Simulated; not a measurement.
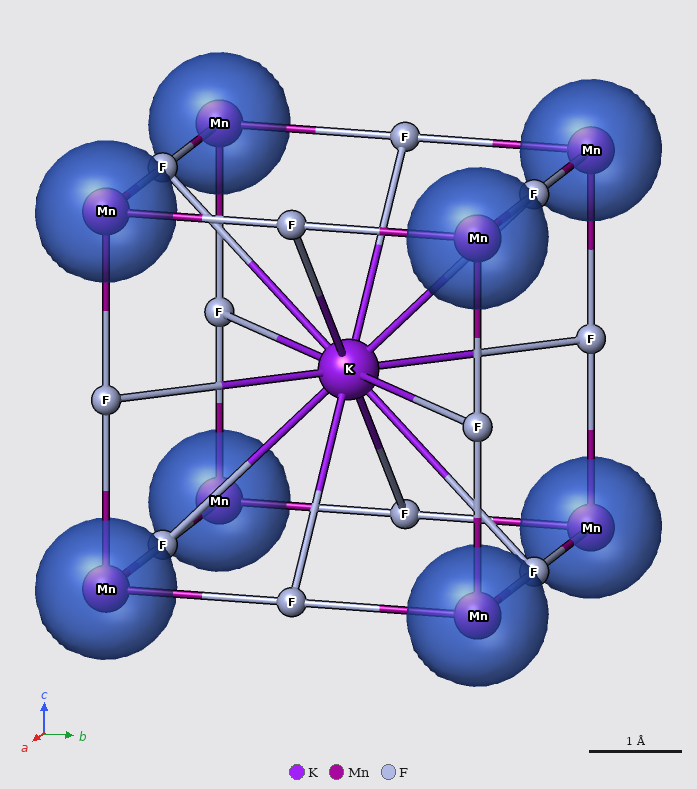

*KMnF3. Isosurfaces of the spin density (up minus down) at +0.5 (blue) and −0.5 e/Å³ (red), seen slightly off an axis. Sticks mark near contacts.*

Space group Pm-3m; changed on purpose from its base cell (volume × 1.03); computed pressure about −2 GPa in this cell; spin-polarised.

Computed with DFT r2SCAN, scalar-relativistic, plane waves, PAW.

The density is the valence pseudo-density of a PAW calculation; it isn't the true density close to the nuclei.

Describe the spin distribution.

The largest spin moments sit on Mn: +4.3 μB in one cell of 5 atoms, with smaller moments on other sites: F (up to +0.07 μB): parallel main moments, as the calculation's own cell holds one site of this kind. The cell of the calculation (5 atoms) carries 5.0 μB of net spin moment. Only one sign reaches the isovalue.

Timing: a run of the r2SCAN single point behind this (5 atoms in its input) took 12 s on 2 threads of Arm Neoverse V2, with a peak memory of 0.56 GiB. The host was shared, and the program was a development build.
